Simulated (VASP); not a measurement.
## C: a changed input and its effect

System: C (Fd-3m, 2 atoms in the cell).
Method of run A: Kohn-Sham DFT of a periodic cell, AM05, VASP PAW PBE potentials, recommended, no spin polarisation (VASP 6.6.1).

The structure derives from an entry of the Crystallography Open Database. 

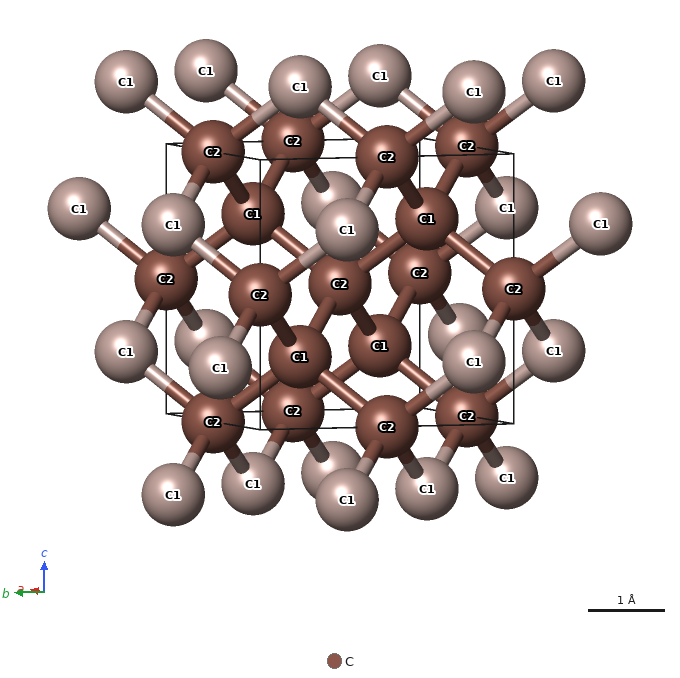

**Figure 1.** The starting structure (ball-and-stick view of the cell 4 times as large as that of the calculation, set on its symmetry axes, seen at an oblique angle; neighbours outside the cell are drawn fainter; atoms are numbered from 1 in the order of the input). Near neighbours in the crystal (not all of them lie inside the picture): C has 4 C at 1.54 Å.

## INCAR, run A
```
PREC = Accurate ; ENCUT = 600
EDIFF = 1E-6 ; ISMEAR = -1
SIGMA = 0.05 ; LREAL = False
LASPH = True ; NELM = 60
ALGO = Normal ; ISIF = 3
LWAVE = False ; LCHARG = False
GGA = AM ; IBRION = 2
NSW = 60 ; EDIFFG = -0.01
```

## KPOINTS, run A
```
Automatic mesh
0
Gamma
  13 13 13
```

## POSCAR, run A
```
C
1.0
    0.0000000000      1.7833700000      1.7833700000
    1.7833700000      0.0000000000      1.7833700000
    1.7833700000      1.7833700000      0.0000000000
C
2
Direct
    0.7500000000      0.7500000000      0.7500000000
    0.5000000000      0.5000000000      0.5000000000
```

Command:
```bash
cat potpaw_PBE.64/C/POTCAR > POTCAR
mpirun -np 1 vasp_std > vasp.out
```

Hardware: 1 thread of Intel Xeon (Sapphire Rapids), 360 GiB of memory available, shared host.

## OSZICAR and lines of OUTCAR (run A)
```
N       E                     dE             d eps       ncg     rms          rms(c)
DAV:   1     0.897246808038E+00    0.89725E+00   -0.55350E+03  1400   0.108E+03
DAV:   2    -0.194311594341E+02   -0.20328E+02   -0.19502E+02  2216   0.122E+02
DAV:   3    -0.195475726256E+02   -0.11641E+00   -0.11641E+00  1400   0.120E+01
DAV:   4    -0.195477414632E+02   -0.16884E-03   -0.16884E-03  1920   0.477E-01
DAV:   5    -0.195477415304E+02   -0.67235E-07   -0.67231E-07  1400   0.643E-03    0.563E+00
DAV:   6    -0.190843560783E+02    0.46339E+00   -0.34604E-01  1400   0.461E+00    0.336E+00
DAV:   7    -0.189271471142E+02    0.15721E+00   -0.37250E-01  1584   0.492E+00    0.697E-01
[...]
DAV:   4    -0.189263986271E+02    0.35188E-05   -0.42603E-06  1344   0.298E-02    0.273E-02
DAV:   5    -0.189263972290E+02    0.13981E-05   -0.42892E-07  1176   0.103E-02    0.172E-03
DAV:   6    -0.189263972458E+02   -0.16823E-07   -0.69167E-09   672   0.945E-04
   2 F= -.18926397E+02 E0= -.18926397E+02  d E =0.160731E-02
       N       E                     dE             d eps       ncg     rms          rms(c)
DAV:   1    -0.189318041114E+02   -0.54069E-02   -0.80495E-02  1560   0.296E+00    0.262E-01
DAV:   2    -0.189309131193E+02    0.89099E-03   -0.75336E-04  1480   0.272E-01    0.134E-01
DAV:   3    -0.189305651907E+02    0.34793E-03   -0.73845E-04  1440   0.220E-01    0.228E-02
DAV:   4    -0.189305643206E+02    0.87009E-06   -0.13377E-06  1328   0.168E-02
   3 F= -.18930564E+02 E0= -.18930564E+02  d E =-.255976E-02
[... from OUTCAR:]
  free energy    TOTEN  =       -18.93056432 eV
  energy without entropy =      -18.93056432  energy(sigma->0) =      -18.93056432
 E-fermi :  10.8945     XC(G=0): -13.4660     alpha+bet :-17.8969
  free  energy   TOTEN  =       -18.9305643206 eV
  energy  without entropy=      -18.9305643206  energy(sigma->0) =      -18.93056432
```

The input of run B differs as follows (lines with − go, lines with + come):
```diff
-LASPH = True ; NELM = 60
+LASPH = True ; NELM = 100
-GGA = AM ; IBRION = 2
-NSW = 60 ; EDIFFG = -0.01
+METAGGA = LAK ; LMIXTAU = True
+IBRION = 2 ; NSW = 40
+EDIFFG = -0.01
```

Predict how the results change.

The total energies belong to different models, so their difference says nothing on which is more stable or more accurate. The gap on the mesh goes from 4.05 to 4.73 eV. The volume per atom goes from 5.60 to 5.72 Å³. The functional changes from AM05 to LAK. The SCF takes 37 iterations over all geometry steps against 21.

## OSZICAR and lines of OUTCAR (run B)
```
N       E                     dE             d eps       ncg     rms          rms(c)
DAV:   1    -0.285495122369E+01   -0.28550E+01   -0.55845E+03  1392   0.109E+03
DAV:   2    -0.234325230347E+02   -0.20578E+02   -0.19743E+02  2136   0.123E+02
DAV:   3    -0.235413290035E+02   -0.10881E+00   -0.10881E+00  1408   0.117E+01
DAV:   4    -0.235414596741E+02   -0.13067E-03   -0.13067E-03  1928   0.410E-01
DAV:   5    -0.235414597170E+02   -0.42856E-07   -0.42783E-07  1424   0.472E-03    0.513E+00
DAV:   6    -0.182199670068E+02    0.53215E+01   -0.59882E-01  1352   0.827E+00    0.493E+00
DAV:   7    -0.268094903972E+02   -0.85895E+01   -0.29254E+00  1608   0.129E+01    0.244E+00
[...]
DAV:   1    -0.185908207662E+02   -0.11683E-02   -0.29530E-02  1664   0.179E+00    0.144E-01
DAV:   2    -0.185911817670E+02   -0.36100E-03   -0.13455E-03  1352   0.526E-01    0.849E-02
DAV:   3    -0.185910436873E+02    0.13808E-03   -0.55844E-04  1344   0.392E-01    0.203E-02
DAV:   4    -0.185912725763E+02   -0.22889E-03   -0.31790E-04  1344   0.259E-01    0.692E-03
DAV:   5    -0.185913016469E+02   -0.29071E-04   -0.10418E-05  1392   0.490E-02    0.448E-03
DAV:   6    -0.185912633743E+02    0.38273E-04   -0.69012E-06  1368   0.432E-02    0.508E-03
DAV:   7    -0.185912809691E+02   -0.17595E-04   -0.15080E-06   904   0.179E-02    0.325E-04
DAV:   8    -0.185912793027E+02    0.16664E-05   -0.52172E-08   672   0.379E-03    0.846E-05
DAV:   9    -0.185912798897E+02   -0.58705E-06   -0.63057E-09   672   0.123E-03
   3 F= -.18591280E+02 E0= -.18591280E+02  d E =-.985532E-03
[... from OUTCAR:]
  free energy    TOTEN  =       -18.59127989 eV
  energy without entropy =      -18.59127989  energy(sigma->0) =      -18.59127989
 E-fermi :  10.5521     XC(G=0): -14.0336     alpha+bet :-17.5313
  free  energy   TOTEN  =       -18.5912798897 eV
  energy  without entropy=      -18.5912798896  energy(sigma->0) =      -18.59127989
```

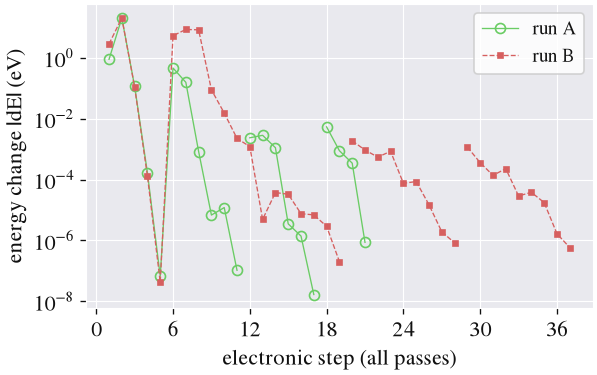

**Figure 2.** Convergence of the two runs: energy change |dE| against the electronic step. A break in a curve parts two SCF passes. Run A takes 21 steps in all, and run B takes 37.

## The two runs side by side

| quantity | run A | run B |
| --- | --- | --- |
| outcome | converged | converged |
| free energy per atom (eV) | −9.4653 | −9.2956 |
| gap on the mesh (eV) | 4.05 | 4.73 |
| pressure (GPa) | −0.03 | −0.02 |
| volume per atom (Å³) | 5.60 | 5.72 |
| largest force (eV/Å) | 0.000 | 0.000 |
| SCF iterations | 21 | 37 |
| irreducible k-points | 84 | 84 |

Wall-clock times with 2 atoms in the input: AM05 cell relaxation, 13 s on one MPI rank of Intel Xeon Platinum 8488C (Sapphire Rapids); LAK cell relaxation, 2.7 min on one MPI rank of AMD EPYC 7R43 (Zen 3). The times give a sense of scale, and aren't a controlled comparison. The machines were shared with other jobs, which can slow a run.
